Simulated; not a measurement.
Cs$_{2}$Pb$_{2}$H$_{4}$CI$_{6}$: single-point calculation (part 1 of 2)

System: Cs$_{2}$Pb$_{2}$H$_{4}$CI$_{6}$ (slab, 15 atoms in the cell).
Method: DFT PBE+D3(BJ), scalar-relativistic, plane waves, PAW, no spin polarisation.

The structure derives from a Materials Project entry. It belongs to a series of runs on one base structure; here: the whole at its places in the relaxed adsorbed structure. Figures and captions count atoms from 1; the log counts them from 0 in places.

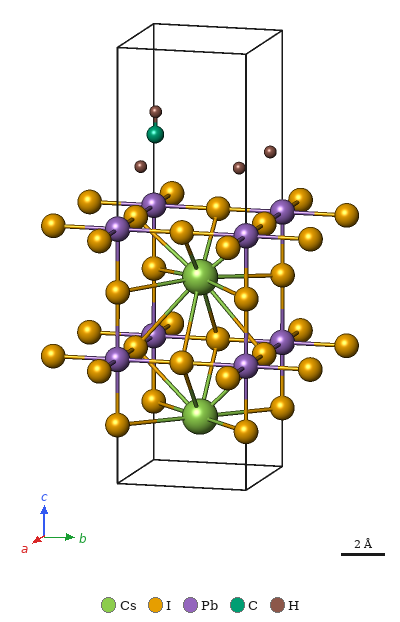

Fig. 1: The input geometry (ball-and-stick view of the cell of the calculation, with the vacuum cut short, seen slightly off an axis; bonded neighbours outside the cell are drawn too).

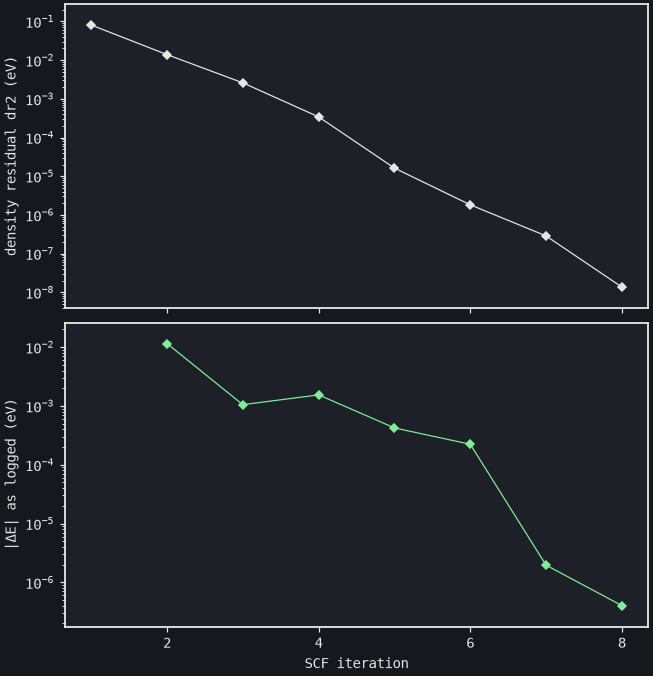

Fig. 2: Convergence of the self-consistent field: density residual dr2 and size of the energy change against the SCF iteration. The residual falls at every step.

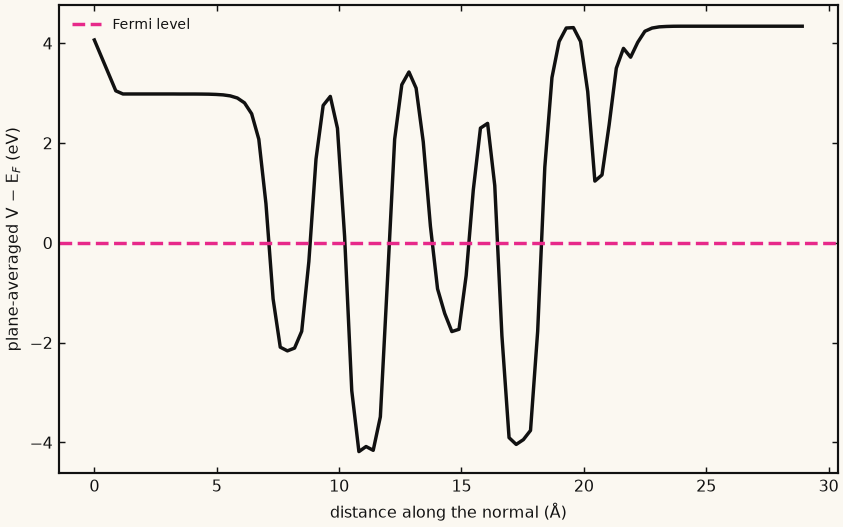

Fig. 3: Plane average of the electrostatic potential energy of an electron across the cell, from the Fermi level. The vacuum level lies 4.34 eV above the Fermi level on the upper side and 2.98 eV on the lower.

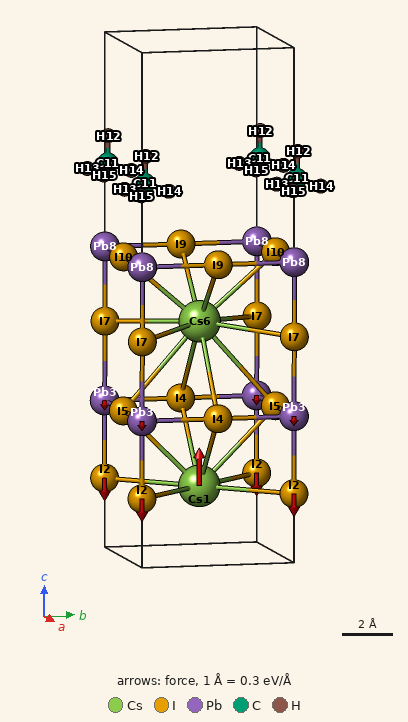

Fig. 4: Forces on the atoms as red arrows (ball-and-stick view of the cell of the calculation, with the vacuum cut short, seen slightly off an axis; atoms are numbered from 1 in the order of the input); the smallest are left out. The largest act on Cs1 (0.47 eV/Å); I2 (0.29 eV/Å). The geometry is not a stationary point of this energy.

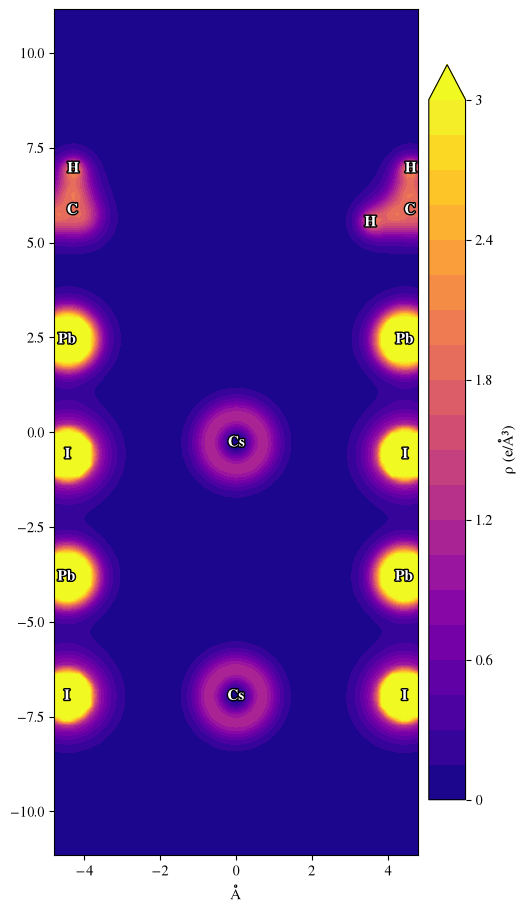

Fig. 5: Valence charge density (pseudo) on the (11̄0) plane of the calculation cell, a cut from vacuum to vacuum. The section cuts through Cs, I, Pb, C and H sites. C–H (1.10 Å): the density is about 1.9 e/Å³ at the midpoint. Pb–I (3.03 Å): ρ is about 0.26 e/Å³ halfway. Pb–I (3.15 Å): the density is about 0.22 e/Å³ at the midpoint. Pb–I (3.22 Å): ρ is about 0.19 e/Å³ halfway. Cs–I (4.45 Å): ρ at the midpoint is about 0.02 e/Å³. The density dies away to nearly zero in the vacuum. Core electrons are frozen (PAW), so the fields are smoothed inside the atomic spheres.

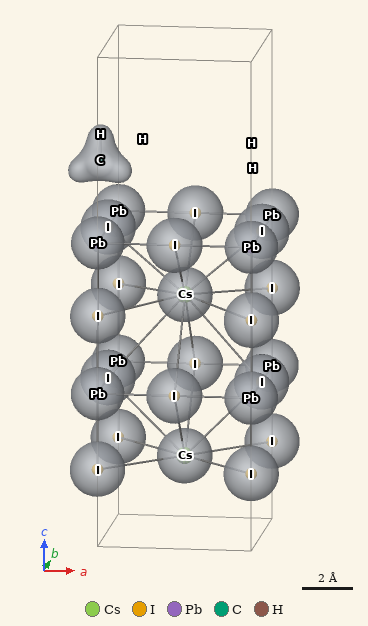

Fig. 6: Isosurface of the valence charge density (pseudo) at 0.5 e/Å³ (grey), seen at an oblique angle. Sticks mark near contacts. At this value the density breaks into separate islands; it holds about 75 % of the electrons treated as valence (semicore included). It is pinched off along the Pb–I (3.03 Å), Cs–I (4.15 Å) and Pb–I (3.15 Å) contacts. On the grid the lowest density along these lines, outside the cores, is 1.8 e/Å³ (C–H, 1.10 Å), 0.25 e/Å³ (Pb–I, 3.03 Å), 0.04 e/Å³ (Cs–I, 4.15 Å) and 0.21 e/Å³ (Pb–I, 3.15 Å).

These pictures come from the run below.

Input
```yaml
crystal:
  lattice:
    - [6.2936643002, 0.0, 0.0]
    - [0.0, 6.2936643002, 0.0]
    - [0.0, 0.0, 29.2155964503]
  atoms:
    - { symbol: Cs, position: [0.5, 0.5, 0.2738263453] }
    - { symbol: I, position: [0.0, 0.0, 0.2738263453] }
    - { symbol: Pb, position: [0.0, 0.0, 0.3815370386] }
    - { symbol: I, position: [0.0, 0.5, 0.3815370386] }
    - { symbol: I, position: [0.5, 0.0, 0.3815370386] }
    - { symbol: Cs, position: [0.5012709666, 0.5021208821, 0.5025843742] }
    - { symbol: I, position: [0.0012815411, 0.0021972597, 0.4918657361] }
    - { symbol: Pb, position: [0.0013462932, 0.0019172746, 0.5955841663] }
    - { symbol: I, position: [0.001105042, 0.5019349893, 0.5955210392] }
    - { symbol: I, position: [0.5013386601, 0.0013652016, 0.5955610843] }
    - { symbol: C, position: [0.0145732062, 0.0165542534, 0.7123907438] }
    - { symbol: H, position: [0.0173378961, 0.0198124732, 0.7498920866] }
    - { symbol: H, position: [-0.1162557841, -0.0861365478, 0.7011672816] }
    - { symbol: H, position: [-0.009495102, 0.1786888502, 0.6996533129] }
    - { symbol: H, position: [0.1666804167, -0.046048638, 0.6999846794] }
basis:
  ecutwfc: 420
kpoints:
  mp_grid: { grid: [3, 3, 1] }
hamiltonian:
  xc: pbe
  dispersion: d3bj
scf:
  occupations: { method: gaussian, width: 0.05 }
output:
  forces: true
  eigenvalues: true
  write_density: true
  volumetric_format: npy
efield:
  axis: 3
  dipole_correction: true
  ramp_width: 0.04
```

Run as:
```bash
dft run input.yaml --threads 4 --pin off --max-ram 10240MiB --backend cpu --events-out ev --progress --plain --runs-dir out
```

The program's output
```
Engine: dft, aarch64-unknown-linux-gnu
Pseudopotentials: kind: paw
Pseudopotential: Cs, paw, valence charge 9, recommended cutoff 420 eV (normal), Cs.paw
Pseudopotential: I, paw, valence charge 17, recommended cutoff 420 eV (normal), I.paw
Pseudopotential: Pb, paw, valence charge 14, recommended cutoff 420 eV (normal), Pb.paw
Pseudopotential: C, paw, valence charge 4, recommended cutoff 420 eV (normal), C.paw
Pseudopotential: H, paw, valence charge 1, recommended cutoff 420 eV (normal), H.paw
Functional definition: PBE
  parameter kappa = 0.804
  parameter beta = 0.06672455060314922
  exchange = pbe_x(kappa = kappa, mu = beta*pi^2/3)
  correlation = pbe_c(beta = beta)
Crystal: 15 atoms, lattice volume = 1157.236 Å³
Basis set: ecut = 420 eV, 22661 PW (Γ), exchange–correlation on 90×90×400 points (8 copies of the dense FFT grid, shifted against one another)
Bands: 94, of which v1, the nominal top of the filled ones, is band 78 counted from 1 (77 counted from 0)
Symmetry: 1 space group operations
Space group: P1 (ITA 1), of the structure as read, at distance tolerance 1.0e-4 Å
k-points: 5 of 9 (time reversal used)
Non-local potential: Cs, projectors of the file, l = 0: 3, l = 1: 2, l = 2: 2, l = 3: 2
Non-local potential: I, projectors of the file, l = 0: 2, l = 1: 2, l = 2: 2, l = 3: 2
Non-local potential: Pb, projectors of the file, l = 0: 2, l = 1: 2, l = 2: 2, l = 3: 2
Non-local potential: C, projectors of the file, l = 0: 2, l = 1: 2, l = 2: 1
Non-local potential: H, projectors of the file, l = 0: 2, l = 1: 1
PAW form: soft (Blöchl's): semilocal exchange-correlation on the pseudo side does not see the compensation charge
PAW one-centre angular grid: Cs, 194 points (default); XC on 64 Gauss nodes
PAW one-centre angular grid: I, 590 points (default); XC on 64 Gauss nodes
PAW one-centre angular grid: Pb, 590 points (default); XC on 64 Gauss nodes
PAW one-centre angular grid: C, 110 points (default); XC on 64 Gauss nodes
PAW one-centre angular grid: H, 110 points (default); XC on 64 Gauss nodes
Initial density: superposition of atomic densities (neutral atoms: chi_scale 0, normalization atom), corrected by the library's trained network
Initial wavefunctions: pseudopotential atomic-orbital guess
Functional: x = pbe(κ = 0.804, μ = 0.2195149727645171), c = pbe(β = 0.06672455060314922)
```

The PBE+D3(BJ) single point behind this (15 atoms in its input) needed 19 s of wall time on 4 threads of Arm Neoverse V2, with a peak memory of 2.5 GiB. The host was shared, so the time is rough. The program was a development build.
